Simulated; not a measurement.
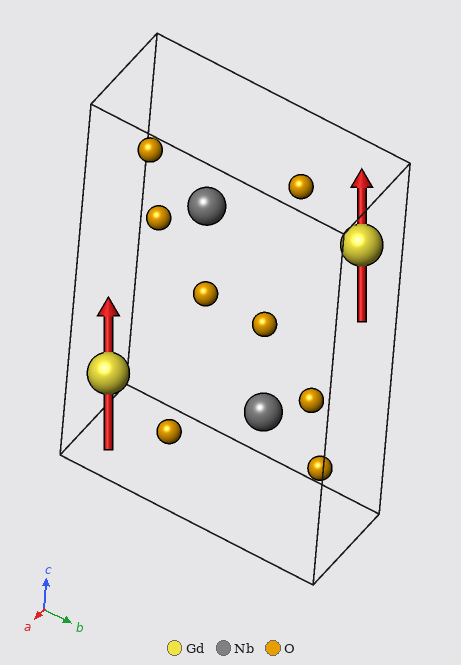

A spheres-only picture of a crystal structure, seen slightly off an axis. The wireframe shows the cell (the run's own, in a reduced setting). Arrows are the site magnetic moments above 0.25 μB (those induced on non-metal atoms are left out); longer means larger, and red and blue are up and down (without spin-orbit coupling the axis itself is arbitrary).

This is the state reached for GdNbO₄. The calculation: DFT PBE, scalar-relativistic, plane waves, PAW, with an energy cutoff of 420 eV, k-points about 0.27 Å⁻¹ apart, Gaussian smearing of 0.02 eV, collinear spins.

Q: Describe the spin arrangement.

A: Ferromagnetic (within this cell). Site moments: 2 Gd +6.8 μB. The net spin moment of the whole cell is 14.0 μB, including what lies between the atoms and on sites without an arrow.

The structure comes from a structure listed in the Materials Project. Earlier steps of the study, as a rule a relaxation of our own, may have changed the cell and positions, so they can lie some per cent off the listed ones. The program was used for an electronic-structure calculation on it.

Run time: a run of the calculation behind this (12 atoms in its input, 2 SCF iterations) needed 1.9 min of wall time on 4 threads of Arm Neoverse V2, with a peak memory of 2.4 GiB. The host was shared, and the program was a development build.
